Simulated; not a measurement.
# In2GaAs3 (P1): convergence with n extra bands

Aim: find how far n extra bands must go before the results for In2GaAs3 settle, at PBEsol. This setting moves, with any that are tied to it; all else stays.

Everything below comes from runs of the program. Logs are shortened: lines on timing, memory, paths and dates and some standing lists are left out, and cuts for length are marked.

## (1) The cell of the first run

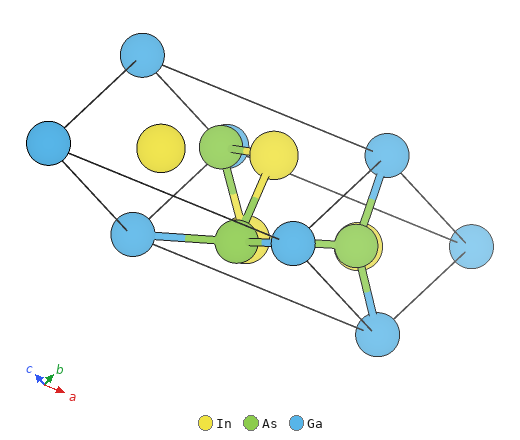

The structure, seen slightly off an axis (indium yellow, arsenic green, gallium blue).

The cell comes from a database or a generator and needn't be the stable form of this composition.

The cell isn't the ideal one: atoms moved at random, drawn with an rms of 0.05 Å.

## (2) With n extra bands 1

Input file input.yaml:

```yaml
crystal:
  lattice:
    - [-2.140184, 2.140184, 9.060064]
    - [2.140184, -2.140184, 9.060064]
    - [2.140184, 2.140184, -9.060064]
  atoms:
    - { symbol: In, position: [0.676506, 0.649795, -0.005703] }
    - { symbol: In, position: [0.338585, 0.335215, 0.0033] }
    - { symbol: As, position: [0.930558, 0.420605, 0.50175] }
    - { symbol: As, position: [0.577377, 0.067478, 0.502059] }
    - { symbol: As, position: [0.2489, 0.761864, 0.50642] }
    - { symbol: Ga, position: [0.007425, 0.007551, 0.01133] }
hamiltonian:
  xc: pbesol
  pseudopotentials: { kind: paw }
kpoints:
  mp_grid: { grid: [5, 5, 6] }
scf:
  occupations: { method: methfessel_paxton, width: 0.05 }
  n_extra_bands: 1
output:
  forces: true
  stress: true
  eigenvalues: true
```

Potentials or basis: built-in PAW.

Started as:

```console
> dft run input.yaml --threads 2 --pin off --max-ram 5632MiB --backend cpu --events-out ev --progress --plain --runs-dir out
```

Run time: 10 s. Hardware: 2 threads of AMD EPYC 9R45 (Zen 5), shared host; peak memory 0.75 GiB.

Results:

```yaml
Free_energy: -29234.2260 eV
Pressure: -2.5 GPa
Largest_force: 0.930 eV/Å
Band_gap_on_the_k_mesh: 0.10 eV, direct
```

## (3) With n extra bands 2

Edit input.yaml of step 2 so:

```diff
@@ -19,3 +19,3 @@
   occupations: { method: methfessel_paxton, width: 0.05 }
-  n_extra_bands: 1
+  n_extra_bands: 2
 output:
```

Potentials or basis: built-in PAW.

Started as:

```console
> dft run input.yaml --threads 2 --pin off --max-ram 5632MiB --backend cpu --events-out ev --progress --plain --runs-dir out
```

It took 8.7 s on 2 threads of AMD EPYC 9R45 (Zen 5), shared host; peak memory 0.74 GiB.

Results:

```yaml
Free_energy: -29234.2260 eV
Pressure: -2.5 GPa
Largest_force: 0.930 eV/Å
Band_gap_on_the_k_mesh: 0.10 eV, direct
```

## (4) With n extra bands 4

Edit input.yaml of step 3 so:

```diff
@@ -19,3 +19,3 @@
   occupations: { method: methfessel_paxton, width: 0.05 }
-  n_extra_bands: 2
+  n_extra_bands: 4
 output:
```

Started as:

```console
> dft run input.yaml --threads 2 --pin off --max-ram 5632MiB --backend cpu --events-out ev --progress --plain --runs-dir out
```

Run time: 8.6 s. Hardware: 2 threads of AMD EPYC 9R45 (Zen 5), shared host; peak memory 0.75 GiB.

What came out:

```
Free energy            : -29234.2260 eV
Pressure               : -2.5 GPa
Largest force          : 0.930 eV/Å
Band gap on the k mesh : 0.10 eV, direct
```

## (5) With n extra bands 8

Edit input.yaml of step 4 so:

```diff
@@ -19,3 +19,3 @@
   occupations: { method: methfessel_paxton, width: 0.05 }
-  n_extra_bands: 4
+  n_extra_bands: 8
 output:
```

Started as:

```console
> dft run input.yaml --threads 2 --pin off --max-ram 5632MiB --backend cpu --events-out ev --progress --plain --runs-dir out
```

Run time: 9.1 s. Hardware: 2 threads of AMD EPYC 9R45 (Zen 5), shared host; peak memory 0.77 GiB.

It converged, with:

- Free energy: -29234.2260 eV
- Pressure: -2.5 GPa
- Largest force: 0.930 eV/Å
- Band gap on the k mesh: 0.10 eV, direct

## (6) With n extra bands 16

Edit input.yaml of step 5 so:

```diff
@@ -19,3 +19,3 @@
   occupations: { method: methfessel_paxton, width: 0.05 }
-  n_extra_bands: 8
+  n_extra_bands: 16
 output:
```

Potentials or basis: built-in PAW.

Started as:

```console
> dft run input.yaml --threads 2 --pin off --max-ram 5632MiB --backend cpu --events-out ev --progress --plain --runs-dir out
```

Run time: 10 s. Hardware: 2 threads of AMD EPYC 9R45 (Zen 5), shared host; peak memory 0.85 GiB.

Results (log left out):

```yaml
Free_energy: -29234.2260 eV
Pressure: -2.5 GPa
Largest_force: 0.930 eV/Å
Band_gap_on_the_k_mesh: 0.10 eV, direct
```

## (7) With n extra bands 32

Edit input.yaml of step 6 so:

```diff
@@ -19,3 +19,3 @@
   occupations: { method: methfessel_paxton, width: 0.05 }
-  n_extra_bands: 16
+  n_extra_bands: 32
 output:
```

Potentials or basis: built-in PAW.

Started as:

```console
> dft run input.yaml --threads 2 --pin off --max-ram 5632MiB --backend cpu --events-out ev --progress --plain --runs-dir out
```

Standard output:

```text
Warning: RAYON_NUM_THREADS=2 ignored (pool sized by the plan → 2); use --threads N
basis.fft_grid_basis auto: the FFT boxes are laid along the combinations [[1, 0, 1], [0, 1, 1], [0, 0, 1]] of the cell's own vectors, 4.280, 4.280 and 9.552 Å long. The dense box has 30×30×64 points. Along the cell's own vectors, as sized, it would have 64×64×64, 4.55 times as many. basis.fft_grid_basis: typed keeps the cell's own vectors: state it where this run's energies or levels are differenced outside the engine with another run's, or held beside a run that keeps those vectors.
scf.n_extra_bands = 32 over 42 filled bands (N_el = 84.0): the run solves 74 bands
Engine: dft, x86_64-unknown-linux-gnu
Pseudopotentials: kind: paw
Pseudopotential: In, paw, valence charge 13, recommended cutoff 420 eV (normal), In.paw
Pseudopotential: As, paw, valence charge 15, recommended cutoff 420 eV (normal), As.paw
Pseudopotential: Ga, paw, valence charge 13, recommended cutoff 420 eV (normal), Ga.paw
Functional definition: PBEsol
  exchange = pbesol_x
  correlation = pbesol_c
Crystal: 6 atoms, lattice volume = 165.994 Å³
Basis set: ecut = 420 eV, 3223 PW (Γ), FFT grids on a1+a3, a2+a3, a3, exchange–correlation on 60×60×128 points (8 copies of the dense FFT grid, shifted against one another)
Bands: 74, of which v1, the nominal top of the filled ones, is band 42 counted from 1 (41 counted from 0)
Symmetry: 1 space group operations
Space group: P1 (ITA 1), of the structure as read, at distance tolerance 5.5e-5 Å
k-points: 76 of 150 (time reversal used)
Non-local potential: In, projectors of the file, l = 0: 2, l = 1: 2, l = 2: 2, l = 3: 2
Non-local potential: As, projectors of the file, l = 0: 2, l = 1: 2, l = 2: 3, l = 3: 1
Non-local potential: Ga, projectors of the file, l = 0: 2, l = 1: 2, l = 2: 3, l = 3: 1
PAW form: soft (Blöchl's): semilocal exchange-correlation on the pseudo side does not see the compensation charge
PAW frozen core: In, regenerated for the run's functional, and the local potential with it (the file was generated under x = pbe(κ = 0.804, μ = 0.2195149727645171), c = pbe(β = 0.06672455060314922))
PAW frozen core: As, regenerated for the run's functional, and the local potential with it (the file was generated under x = pbe(κ = 0.804, μ = 0.2195149727645171), c = pbe(β = 0.06672455060314922))
PAW frozen core: Ga, regenerated for the run's functional, and the local potential with it (the file was generated under x = pbe(κ = 0.804, μ = 0.2195149727645171), c = pbe(β = 0.06672455060314922))
PAW one-centre angular grid: In, 590 points (default); XC on 64 Gauss nodes
PAW one-centre angular grid: As, 590 points (default); XC on 64 Gauss nodes
PAW one-centre angular grid: Ga, 590 points (default); XC on 64 Gauss nodes
Initial density: superposition of atomic densities (neutral atoms: chi_scale 0, normalization atom), corrected by the library's trained network
Initial wavefunctions: pseudopotential atomic-orbital guess
Functional: x = pbesol(κ = 0.804, μ = 0.12345679012345678), c = pbesol(β = 0.046)
SCF iter   1: F=—  HF=-29234.243305 eV  |F-HF|=—  |Δ(HF+E_count)|=         —  Δρ=3.91e-3  dr2=4.62e-2  ethr=1.77e-3  ⟨swp⟩=6.0  Hψ=24156  notcnv=0  defer=1021
preconditioner: auto → Resta (q_TF=auto, 2.436 Å⁻¹)  ε∞=2.2  [insulator: Δε(μ)=0.099 eV  Ē_g=19.297 eV  σ=0.050 eV  W_gap=1.00  n_scr=42 (ndim 8)  ℏωp=21.2 eV  f_vac=0.113  D(μ)=0.06/eV (n_scr^D=0)  ε∞_Penn≈2.2]
SCF iter   2: F=—  HF=-29234.226848 eV  |F-HF|=—  |Δ(HF+E_count)|=   1.65e-2  S|Δr|=    0.00e0  Δρ=1.75e-3  dr2=7.02e-3  ethr=5.50e-5  ⟨swp⟩=2.1  Hψ=7135  notcnv=0  defer=1942
SCF iter   3: F=—  HF=-29234.225878 eV  |F-HF|=—  |Δ(HF+E_count)|=   9.71e-4  S|Δr|=    0.00e0  Δρ=5.57e-4  dr2=1.27e-3  ethr=8.35e-6  ⟨swp⟩=2.0  Hψ=5344  notcnv=0  defer=1942
SCF iter   4: F=—  HF=-29234.225866 eV  |F-HF|=—  |Δ(HF+E_count)|=   1.19e-5  S|Δr|=    0.00e0  Δρ=2.78e-4  dr2=2.01e-4  ethr=1.52e-6  ⟨swp⟩=2.0  Hψ=5692  notcnv=0  defer=1942
SCF iter   5: F=—  HF=-29234.225958 eV  |F-HF|=—  |Δ(HF+E_count)|=   9.24e-5  S|Δr|=    0.00e0  Δρ=1.07e-4  dr2=5.24e-5  ethr=2.39e-7  ⟨swp⟩=2.1  Hψ=5540  notcnv=0  defer=1942
SCF iter   6: F=—  HF=-29234.225968 eV  |F-HF|=—  |Δ(HF+E_count)|=   9.17e-6  S|Δr|=    0.00e0  Δρ=3.21e-5  dr2=1.87e-6  ethr=6.24e-8  ⟨swp⟩=2.0  Hψ=6864  notcnv=0  defer=1942
SCF iter   7: F=—  HF=-29234.225970 eV  |F-HF|=—  |Δ(HF+E_count)|=   2.68e-6  S|Δr|=    0.00e0  Δρ=1.43e-5  dr2=5.62e-7  ethr=2.22e-9  ⟨swp⟩=2.0  Hψ=6864  notcnv=0  defer=1942
SCF iter   8: F=-29234.225970 eV  HF=-29234.225970 eV  |F-HF|=3.89e-8  |Δ(HF+E_count)|=   1.38e-7  S|Δr|=    0.00e0  Δρ=5.54e-6  dr2=5.56e-8  ethr=1.19e-10  ⟨swp⟩=11.2  Hψ=35899  notcnv=0
SCF 1 converged in 8 iterations: F = -29234.225970 eV  dr2 = 5.56e-8
SCF converged after 8 iterations
Stability not checked: this state was not tested for a lower state beside it, because cold or Methfessel-Paxton smearing, or corrected tetrahedra, fill the levels in a way that the test cannot read (fill_not_monotonic; see scf.lower_state_search)
Free energy (F): -29234.225970 eV
Harris-Foulkes:  -29234.225970 eV  (|F-HF|=3.89e-8)
Internal energy: -29234.226102 eV  (E = F + TS)
E sigma→0 (E₀):  -29234.226003 eV
Entropy (-TS):   0.000132 eV (0.022 meV/atom)
Fermi energy:    7.037400 eV
Step filling:    the computed levels leave a gap of 0.0974 eV = 1.9 smearing widths at the electron count; against every level under it full and every level over it empty, smearing changes F+E_penalty+E_count by +0.053 meV and its σ→0 estimate by +0.020 meV
--- Per-component energies (eV) ---
  E_band       = -1008.843750
  E_kinetic    = 908.504768
  E_local      = -10822.422105  (includes V_loc(G=0)·N_el)
  E_nonlocal   = -842.040066
  E_hartree    = 5282.573199
  E_xc         = -728.725784
  E_vxc        = -492.007622  (∫ρ·V_xc dr)
  E_paw        = -15497.940453  (= ΣΔE_a)
  E_vpaw       = -326.015216  (= ΣTr[D̂ρ^β])
  E_aug_tail   = -0.000037  (compensation charges beyond the density's cutoff)
  E_ewald      = -7538.409692
  E_core_change = 4.234069  (= ΣΔE_core)
  E_smearing   = 0.000132  (= −TS)
  E_closure    = -0.000000  (closes the sum)
  Σ components = -29234.225970   (vs F -29234.225970, Δ=0.00e0)
--- Forces (eV/Å), atoms counted from 1 ---
  atom   1  In     0.23598048    -0.37544726    -0.57979810
  atom   2  In     0.30209363     0.03196670     0.61492543
  atom   3  As     0.24291594    -0.06183476    -0.07642340
  atom   4  As    -0.19002688    -0.00425625     0.91036097
  atom   5  As    -0.40844334     0.41092760    -0.33390783
  atom   6  Ga    -0.18252063    -0.00135391    -0.53516734
  max |Σ_I F_I| component: 1.03e-5 eV/Å
--- Stress (GPa, compression-positive) ---
       -2.926722       0.050246       0.391397
        0.050246      -2.293371       0.330814
        0.391397       0.330814      -2.425949
  P = ⅓ Tr σ = -2.5487 GPa (-25.487 kbar)
--- Band table (eV; the first three rows and the last of 76) ---
  k-point 0: bands = ["-28.0713", "-28.0697", "-28.0621", "-28.0601", "-28.0571", "-28.0567", "-28.0565", "-28.0391", "-28.0367", "-28.0343", "-27.9545", "-27.9518", "-27.9462", "-27.9415", "-27.9409", "-7.7729", "-7.7254", "-7.7141", "-7.6942", "-7.6551", "-7.3875", "-7.2858", "-7.2379", "-7.2321", "-7.1863", "-7.1842", "-7.1565", "-7.1442", "-7.1429", "-7.1278", "-4.7792", "-3.7022", "-3.2966", "2.1161", "2.2364", "4.7666", "4.9464", "5.3004", "5.3035", "6.4600", "6.8844", "7.0021", "7.0995", "8.5435", "8.7805", "9.1630", "9.7930", "10.7668", "10.8365", "10.8699", "13.8025", "14.0012", "14.0843", "14.1639", "14.5038", "14.5212", "14.9102", "16.5255", "16.8317", "17.4330", "17.4840", "17.5572", "17.6503", "18.4353", "18.8545", "19.2305", "19.8783", "20.7267", "20.7342", "20.8837", "20.9269", "21.0501", "21.5075", "21.5095"]
  k-point 1: bands = ["-28.0712", "-28.0698", "-28.0621", "-28.0600", "-28.0570", "-28.0567", "-28.0566", "-28.0391", "-28.0367", "-28.0341", "-27.9545", "-27.9516", "-27.9463", "-27.9415", "-27.9408", "-7.7670", "-7.7309", "-7.7169", "-7.6902", "-7.6580", "-7.3868", "-7.2727", "-7.2502", "-7.2278", "-7.2037", "-7.1938", "-7.1504", "-7.1477", "-7.1373", "-7.1338", "-4.4294", "-3.4883", "-3.1545", "1.7499", "1.8679", "3.9752", "4.3046", "4.6215", "5.1932", "5.3296", "6.2118", "6.3322", "9.0010", "9.7377", "9.7840", "10.1095", "10.2866", "10.5875", "11.6453", "11.8612", "12.0062", "12.3415", "13.9149", "14.0458", "14.4285", "15.1233", "15.5533", "16.0924", "17.0416", "17.3134", "17.4306", "18.2593", "18.3621", "18.6811", "18.9369", "19.0685", "19.3410", "19.4371", "19.8307", "20.3585", "21.8595", "22.0303", "22.7080", "22.8896"]
  k-point 2: bands = ["-28.0711", "-28.0699", "-28.0619", "-28.0599", "-28.0568", "-28.0567", "-28.0566", "-28.0392", "-28.0367", "-28.0339", "-27.9545", "-27.9514", "-27.9463", "-27.9416", "-27.9406", "-7.7648", "-7.7449", "-7.7063", "-7.6846", "-7.6642", "-7.4208", "-7.2688", "-7.2461", "-7.2181", "-7.1985", "-7.1899", "-7.1657", "-7.1556", "-7.1299", "-7.1258", "-3.5403", "-3.0579", "-2.9079", "0.9678", "1.5710", "2.2287", "3.6698", "3.7737", "5.0418", "5.1694", "5.3311", "5.6243", "8.6972", "9.0575", "9.1968", "9.5210", "11.9623", "12.0583", "13.0632", "13.4133", "13.6002", "13.7949", "14.0216", "14.2464", "14.3306", "14.4971", "14.7820", "15.9673", "16.4149", "17.8950", "18.9286", "19.5178", "19.6797", "19.9400", "20.4259", "20.8363", "20.8986", "21.1510", "21.2688", "21.5583", "21.5747", "21.7805", "22.0503", "22.4496"]
  k-point 75: bands = ["-28.0711", "-28.0699", "-28.0619", "-28.0599", "-28.0568", "-28.0568", "-28.0567", "-28.0392", "-28.0367", "-28.0339", "-27.9546", "-27.9514", "-27.9463", "-27.9416", "-27.9407", "-7.7613", "-7.7449", "-7.7135", "-7.6844", "-7.6626", "-7.4111", "-7.2637", "-7.2503", "-7.2222", "-7.2042", "-7.1955", "-7.1614", "-7.1501", "-7.1313", "-7.1291", "-3.7028", "-3.1997", "-2.9835", "1.1772", "1.5510", "2.4780", "3.8371", "4.0835", "5.0668", "5.1897", "5.4674", "5.8069", "9.0868", "9.2553", "9.3903", "9.8609", "11.2591", "11.8156", "12.5607", "12.7635", "12.9586", "13.5102", "13.7060", "13.9319", "14.6130", "14.9517", "15.3431", "16.0368", "16.9251", "17.7125", "18.0325", "18.2834", "18.6791", "19.3536", "19.7245", "20.2006", "20.6773", "21.2909", "21.4298", "21.6767", "21.8493", "21.9636", "22.3373", "22.3740"]
```

Run time: 13 s. Hardware: 2 threads of AMD EPYC 9R45 (Zen 5), shared host; peak memory 0.99 GiB.

Results:

```yaml
Free_energy: -29234.2260 eV
Pressure: -2.5 GPa
Largest_force: 0.930 eV/Å
Band_gap_on_the_k_mesh: 0.10 eV, direct
```

## (8) Summary

```
n extra bands  energy less the tightest run, at zero smearing (meV/atom)  SCF cycles  CPU time (s)  peak memory (GiB)
            1                                                       0.00           8            19               0.75
            2                                                       0.00           8            17               0.74
            4                                                       0.00           8            17               0.75
            8                                                       0.00           8            18               0.77
           16                                                       0.00           8            20               0.85
           32                                                       0.00           8            26               0.99
```

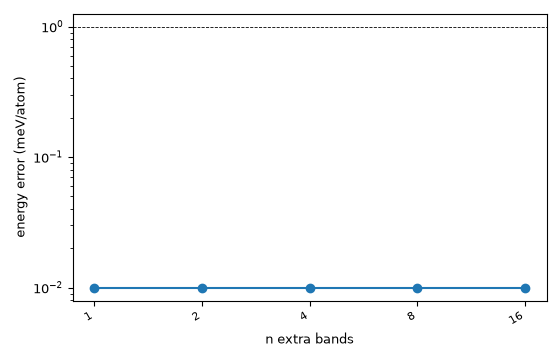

Size of the energy error against the tightest run, which is left out; errors under 0.01 meV/atom are drawn at 0.01, and the dashed line marks 1 meV/atom.

Against the tightest run, the energy stays within 1 meV/atom from 1 on. The tightest run that finished is the yardstick and may itself not be fully converged.

Caveats: odd divisions of the mesh miss points on the zone boundary, where band edges often lie, so the gap on the mesh can be too wide; spin-orbit coupling is left out, which moves the levels of the heavy elements; the PAW data sets come from PBE, with cores solved anew for the run's functional, which leaves a small shift of forces and pressure.
